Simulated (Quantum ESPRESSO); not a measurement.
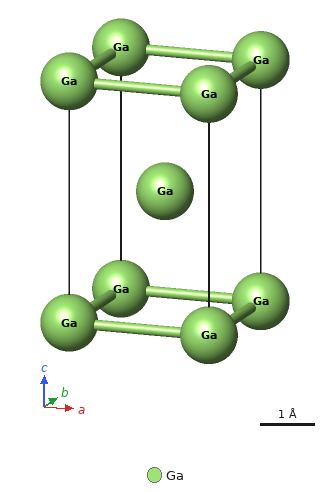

**Figure 1.** The structure as given in the input (ball-and-stick view of the cell 2 times as large as that of the calculation, set on its symmetry axes, seen slightly off an axis). An atom can appear more than once, as a periodic image.

Electronic-structure run of Ga

The run: band-structure run of Ga (1 atom in the cell). Method and program: Kohn-Sham DFT of a periodic cell, PBEsol, PseudoDojo 0.4.1 SR PBEsol standard, no spin polarisation (Quantum ESPRESSO 7.5).

The structure derives from a Materials Project entry.

The input:
```
&CONTROL
  calculation = 'scf'
  prefix = 'pwscf'
  outdir = './tmp'
  pseudo_dir = './pseudo'
  tprnfor = .true.
  tstress = .true.
  disk_io = 'low'
/
&SYSTEM
  ibrav = 0
  celldm(1) = 8
  nat = 1
  ntyp = 1
  ecutwfc = 80
  nbnd = 12
  occupations = 'smearing'
  smearing = 'fd'
  degauss = 0.00367493
/
&ELECTRONS
  conv_thr = 2d-10
  electron_maxstep = 120
  mixing_beta = 0.5
/
ATOMIC_SPECIES
Ga    69.7230 Ga.upf
CELL_PARAMETERS alat
 -0.3270168034158   0.3270168034158   0.5459475079615
  0.3270168034158  -0.3270168034158   0.5459475079615
  0.3270168034158   0.3270168034158  -0.5459475079615
ATOMIC_POSITIONS crystal
Ga     0.0000000000    0.0000000000    0.0000000000
K_POINTS automatic
13 13 13 0 0 0
```

File bands.in:
```
&CONTROL
  calculation = 'bands'
  prefix = 'pwscf'
  outdir = './tmp'
  pseudo_dir = './pseudo'
  disk_io = 'low'
  verbosity = 'high'
/
&SYSTEM
  ibrav = 0
  celldm(1) = 8
  nat = 1
  ntyp = 1
  ecutwfc = 80
  nbnd = 12
  occupations = 'smearing'
  smearing = 'fd'
  degauss = 0.00367493
/
&ELECTRONS
  conv_thr = 1d-08
  electron_maxstep = 120
  mixing_beta = 0.5
  diago_full_acc = .true.
  startingwfc = 'random'
/
ATOMIC_SPECIES
Ga    69.7230 Ga.upf
CELL_PARAMETERS alat
 -0.3270168034158   0.3270168034158   0.5459475079615
  0.3270168034158  -0.3270168034158   0.5459475079615
  0.3270168034158   0.3270168034158  -0.5459475079615
ATOMIC_POSITIONS crystal
Ga     0.0000000000    0.0000000000    0.0000000000
K_POINTS crystal
60
 0.0000000000  0.0000000000  0.0000000000 1
 0.0000000000  0.0000000000  0.0625000000 1
 0.0000000000  0.0000000000  0.1250000000 1
 0.0000000000  0.0000000000  0.1875000000 1
 0.0000000000  0.0000000000  0.2500000000 1
 0.0000000000  0.0000000000  0.3125000000 1
 0.0000000000  0.0000000000  0.3750000000 1
 0.0000000000  0.0000000000  0.4375000000 1
 0.0000000000  0.0000000000  0.5000000000 1
-0.0896970935  0.0896970935  0.5000000000 1
-0.1793941871  0.1793941871  0.5000000000 1
-0.2328284892  0.2328284892  0.4465656978 1
-0.2862627914  0.2862627914  0.3931313957 1
-0.3396970935  0.3396970935  0.3396970935 1
-0.2972349568  0.2972349568  0.2972349568 1
-0.2547728202  0.2547728202  0.2547728202 1
-0.2123106835  0.2123106835  0.2123106835 1
-0.1698485468  0.1698485468  0.1698485468 1
-0.1273864101  0.1273864101  0.1273864101 1
-0.0849242734  0.0849242734  0.0849242734 1
-0.0424621367  0.0424621367  0.0424621367 1
 0.0000000000  0.0000000000  0.0000000000 1
 0.0714285714  0.0714285714 -0.0714285714 1
 0.1428571429  0.1428571429 -0.1428571429 1
 0.2142857143  0.2142857143 -0.2142857143 1
 0.2857142857  0.2857142857 -0.2857142857 1
 0.3571428571  0.3571428571 -0.3571428571 1
 0.4285714286  0.4285714286 -0.4285714286 1
 0.5000000000  0.5000000000 -0.5000000000 1
 0.4465656978  0.5534343022 -0.4465656978 1
 0.3931313957  0.6068686043 -0.3931313957 1
 0.3396970935  0.6603029065 -0.3396970935 1
 0.2547728202  0.6202271798 -0.2547728202 1
 0.1698485468  0.5801514532 -0.1698485468 1
 0.0849242734  0.5400757266 -0.0849242734 1
 0.0000000000  0.5000000000  0.0000000000 1
 0.0357142857  0.4642857143  0.0357142857 1
 0.0714285714  0.4285714286  0.0714285714 1
 0.1071428571  0.3928571429  0.1071428571 1
 0.1428571429  0.3571428571  0.1428571429 1
 0.1785714286  0.3214285714  0.1785714286 1
 0.2142857143  0.2857142857  0.2142857143 1
 0.2500000000  0.2500000000  0.2500000000 1
 0.3000000000  0.3000000000  0.1641211626 1
 0.3500000000  0.3500000000  0.0782423252 1
 0.4000000000  0.4000000000 -0.0076365122 1
 0.4500000000  0.4500000000 -0.0935153497 1
 0.5000000000  0.5000000000 -0.1793941871 1
 0.5000000000  0.5000000000 -0.2251950175 1
 0.5000000000  0.5000000000 -0.2709958479 1
 0.5000000000  0.5000000000 -0.3167966783 1
 0.5000000000  0.5000000000 -0.3625975087 1
 0.5000000000  0.5000000000 -0.4083983392 1
 0.5000000000  0.5000000000 -0.4541991696 1
 0.5000000000  0.5000000000 -0.5000000000 1
 0.0000000000  0.0000000000  0.5000000000 1
 0.0625000000  0.0625000000  0.4375000000 1
 0.1250000000  0.1250000000  0.3750000000 1
 0.1875000000  0.1875000000  0.3125000000 1
 0.2500000000  0.2500000000  0.2500000000 1
```

Hardware: 2 threads of Arm Neoverse V1, 24 GiB of memory available, shared host.

Command:
```bash
OMP_NUM_THREADS=1 mpirun -n 2 pw.x -nk 2 -in pw.in > pw.out
OMP_NUM_THREADS=1 mpirun -n 2 pw.x -nk 2 -in bands.in > bands.out
```

What the program printed:
```
This program is part of the open-source Quantum ESPRESSO suite
     for quantum simulation of materials; please cite
         "P. Giannozzi et al., J. Phys.:Condens. Matter 21 395502 (2009);
         "P. Giannozzi et al., J. Phys.:Condens. Matter 29 465901 (2017);
         "P. Giannozzi et al., J. Chem. Phys. 152 154105 (2020);
          URL
     in publications or presentations arising from this work. More details at

     Message from routine setup:
     using ibrav=0 with symmetry is DISCOURAGED, use correct ibrav instead

     K-points division:     npool     =       2
     Subspace diagonalization in iterative solution of the eigenvalue problem:
     a serial algorithm will be used

     G-vector sticks info
     --------------------
     sticks:   dense  smooth     PW     G-vecs:    dense   smooth      PW
     Sum         821     821    265                11533    11533    2123

     Using Slab Decomposition

     bravais-lattice index     =            0
     lattice parameter (alat)  =       8.0000  a.u.
     unit-cell volume          =     119.5697 (a.u.)^3
     number of atoms/cell      =            1
     number of atomic types    =            1
     number of electrons       =        13.00
     number of Kohn-Sham states=           12
     kinetic-energy cutoff     =      80.0000  Ry
     charge density cutoff     =     320.0000  Ry
     scf convergence threshold =      2.0E-10
     mixing beta               =       0.5000
     number of iterations used =            8  plain     mixing
     Exchange-correlation= PBESOL
                           (   1   4  10   8   0   0   0)

     celldm(1)=   8.000000  celldm(2)=   0.000000  celldm(3)=   0.000000
     celldm(4)=   0.000000  celldm(5)=   0.000000  celldm(6)=   0.000000

     crystal axes: (cart. coord. in units of alat)
               a(1) = (  -0.327017   0.327017   0.545948 )
               a(2) = (   0.327017  -0.327017   0.545948 )
               a(3) = (   0.327017   0.327017  -0.545948 )

     reciprocal axes: (cart. coord. in units 2 pi/alat)
               b(1) = ( -0.000000  1.528973  0.915839 )
               b(2) = (  1.528973 -0.000000  0.915839 )
               b(3) = (  1.528973  1.528973  0.000000 )

     PseudoPot. # 1 for Ga read from file:
     Ga.upf
     Pseudo is Norm-conserving + core correction, Zval = 13.0
     Generated using ONCVPSP code by D. R. Hamann
     Using radial grid of 1902 points,  6 beta functions with:
                l(1) =   0
                l(2) =   0
                l(3) =   1
                l(4) =   1
                l(5) =   2
                l(6) =   2

     atomic species   valence    mass     pseudopotential
     Ga               13.00    69.72300     Ga( 1.00)

     16 Sym. Ops., with inversion, found

   Cartesian axes

     site n.     atom                  positions (alat units)
         1        Ga     tau(   1) = (   0.0000000   0.0000000   0.0000000  )

     number of k points=   196  Fermi-Dirac smearing, width (Ry)=  0.0037

     Number of k-points >= 100: set verbosity='high' to print them.

     Dense  grid:    11533 G-vectors     FFT dimensions: (  36,  36,  36)

     Initial potential from superposition of free atoms

     starting charge      12.9976, renormalised to      13.0000
     Starting wfcs are    9 randomized atomic wfcs +    3 random wfcs

     Self-consistent Calculation

     iteration #  1     ecut=    80.00 Ry     beta= 0.50
     Davidson diagonalization with overlap
     ethr =  1.00E-02,  avg # of iterations =  3.9

     Threshold (ethr) on eigenvalues was too large:
     Diagonalizing with lowered threshold

     Davidson diagonalization with overlap
     ethr =  5.85E-05,  avg # of iterations =  4.0

     total energy              =    -152.70056309 Ry
     estimated scf accuracy    <       0.00776074 Ry

     iteration #  2     ecut=    80.00 Ry     beta= 0.50
     Davidson diagonalization with overlap
     ethr =  5.97E-05,  avg # of iterations =  1.8

     total energy              =    -152.70149800 Ry
     estimated scf accuracy    <       0.00055687 Ry

     iteration #  3     ecut=    80.00 Ry     beta= 0.50
     Davidson diagonalization with overlap
     ethr =  4.28E-06,  avg # of iterations =  2.5

     total energy              =    -152.70154522 Ry
     estimated scf accuracy    <       0.00007871 Ry

     iteration #  4     ecut=    80.00 Ry     beta= 0.50
     Davidson diagonalization with overlap
     ethr =  6.05E-07,  avg # of iterations =  1.1

     total energy              =    -152.70154832 Ry
     estimated scf accuracy    <       0.00000080 Ry

     iteration #  5     ecut=    80.00 Ry     beta= 0.50
     Davidson diagonalization with overlap
     ethr =  6.14E-09,  avg # of iterations =  2.3

     total energy              =    -152.70154857 Ry
     estimated scf accuracy    <       0.00000005 Ry

     iteration #  6     ecut=    80.00 Ry     beta= 0.50
     Davidson diagonalization with overlap
     ethr =  3.96E-10,  avg # of iterations =  2.0

     total energy              =    -152.70154858 Ry
     estimated scf accuracy    <          5.5E-09 Ry

     iteration #  7     ecut=    80.00 Ry     beta= 0.50
     Davidson diagonalization with overlap
     ethr =  4.19E-11,  avg # of iterations =  1.6

     End of self-consistent calculation

     Number of k-points >= 100: set verbosity='high' to print the bands.

     the Fermi energy is    11.5954 ev

!    total energy              =    -152.70154858 Ry
     estimated scf accuracy    <          9.8E-12 Ry
     smearing contrib. (-TS)   =      -0.00020981 Ry
     internal energy E=F+TS    =    -152.70133877 Ry

     The total energy is F=E-TS. E is the sum of the following terms:
     one-electron contribution =     -50.63761181 Ry
     hartree contribution      =      38.33655205 Ry
     xc contribution           =     -41.41343044 Ry
     ewald contribution        =     -98.98684856 Ry

     convergence has been achieved in   7 iterations

     Forces acting on atoms (cartesian axes, Ry/au):

     atom    1 type  1   force =     0.00000000    0.00000000    0.00000000

     Total force =     0.000000     Total SCF correction =     0.000000

     Computing stress (Cartesian axis) and pressure

          total   stress  (Ry/bohr**3)                   (kbar)     P=       -2.45
  -0.00001218  -0.00000000  -0.00000000           -1.79       -0.00       -0.00
  -0.00000000  -0.00001218   0.00000000           -0.00       -1.79        0.00
  -0.00000000  -0.00000000  -0.00002558           -0.00       -0.00       -3.76

=------------------------------------------------------------------------------=
   JOB DONE.
=------------------------------------------------------------------------------=
```

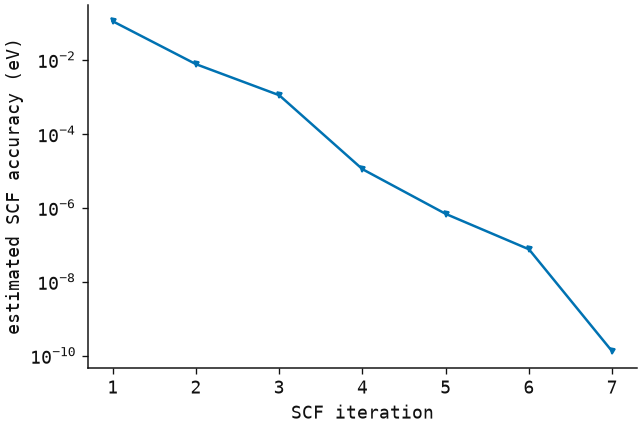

**Figure 2.** Convergence of the self-consistent field: estimated SCF accuracy against the iteration. The field takes 7 iterations in all.

Key numbers:

| quantity | value |
| --- | --- |
| outcome | converged |
| space group (tolerance 0.01 Å) | I4/mmm (139) |
| electrons treated | 13 |
| free energy | −2077.6104 eV |
| Fermi energy | 11.595 eV |
| gap on the k-point mesh | none (metallic) |
| pressure | −0.24 GPa |
| largest force (length of the vector) | under 0.001 eV/Å |
| wall time | 39 s (CPU time 78 s) |
| peak memory | 0.18 GiB |
